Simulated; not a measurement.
HfBe2

The calculation's input:

```
crystal:
  lattice:
    - [3.7795017792, 0.0, 0.0]
    - [-1.8897508895, 3.2731445544, 0.0]
    - [0.0, 0.0, 3.169958575]
  atoms:
    - { symbol: Be, position: [0.3333333333, 0.6666666667, 0.5] }
    - { symbol: Be, position: [0.6666666667, 0.3333333333, 0.5] }
    - { symbol: Hf, position: [0.0, 0.0, 0.0] }
basis:
  ecutwfc: 420
kpoints:
  mp_grid: { grid: [12, 12, 14] }
hamiltonian:
  xc: pbesol
scf:
  occupations: { method: gaussian, width: 0.1 }
output:
  forces: true
  stress: true
  eigenvalues: true
  write_density: true
  write_potential: true
  elf: true
  volumetric_format: npy
relax:
  adjacent_minimum: "off"
  f_tol: 0.005
  max_steps: 80
  cell: { stress_tol: 0.05 }
```

Command:

```sh
dft run input.yaml --threads 2 --pin off --max-ram 4096MiB --backend cpu --events-out ev --progress --plain --runs-dir out
```

Below, planes, directions and counts refer to the conventional cell (a = 3.76 Å, b = 3.76 Å, c = 3.15 Å, α = 90.00°, β = 90.00°, γ = 120.00°).

The fields are those of the relaxed geometry.

Space group P6/mmm; a cell that goes back to a database of computed crystals (as listed there, or changed since), not necessarily the ambient phase.

The calculation used DFT PBEsol, scalar-relativistic, plane waves, PAW.

The density is the valence pseudo-density of a PAW calculation; it isn't the true density close to the nuclei.

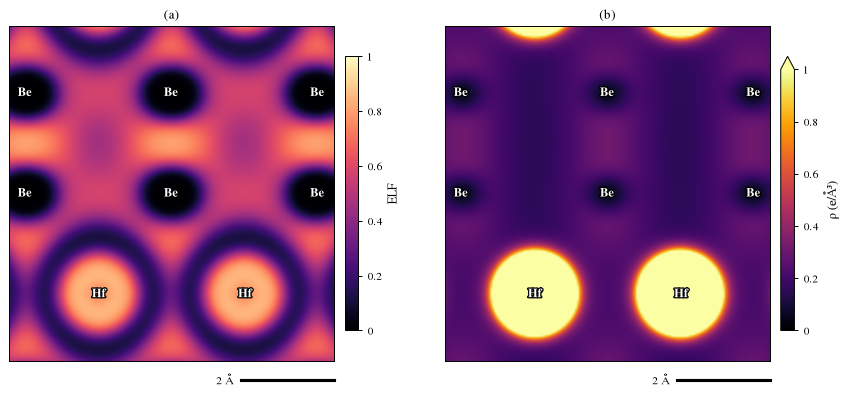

Figure 1. (a) ELF; (b) valence charge density (pseudo) on the (110) plane of the conventional cell.

### Read the bonding off the picture.

- The plane passes through Be and Hf nuclei.
- Be–Be (2.17 Å): ρ is about 0.31 e/Å³ halfway; the ELF peaks at about 0.80 between the atoms.
- Hf–Be (2.68 Å): ρ at the midpoint is about 0.24 e/Å³; the ELF is about 0.20 at the midpoint (no localised pair shows between them).
- Between the atoms the lowest density in this plane is 0.15 e/Å³.
- The features right at Hf lie inside the PAW spheres, where the map follows smoothed inner orbitals and isn't to be read closely.

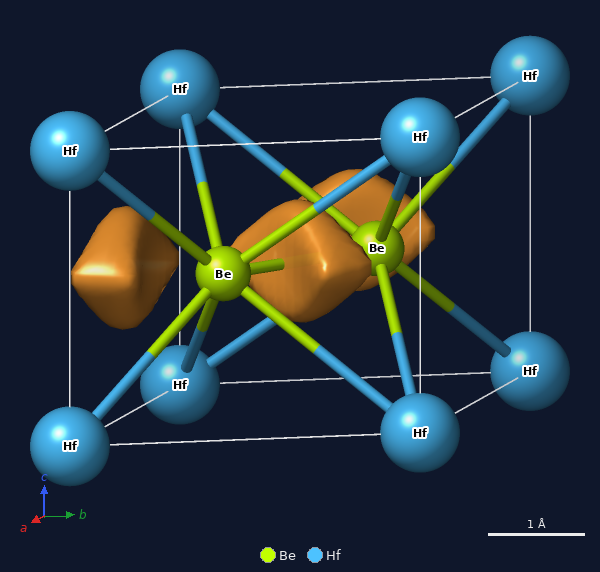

Figure 2. Isosurface of the ELF at 0.7 (orange), seen slightly off an axis. Only the valence region is drawn (cores and ρ < 0.01 e/Å³ removed). Sticks mark near contacts.

### What do the ELF domains correspond to?

The ELF exceeds this value in three regions between bonded Be–Be atoms, counted in one cell of 3 atoms. Regions shared between cells count once.

### Does the calculation make it a metal, or give it a gap?

It is gapless in this calculation (a metal or semimetal).

Run time: the PBEsol cell relaxation behind this (3 atoms in its input) took 38 s of wall time on 2 threads of Arm Neoverse N1, with a peak memory of 0.41 GiB. The host was shared, and the program was a development build.
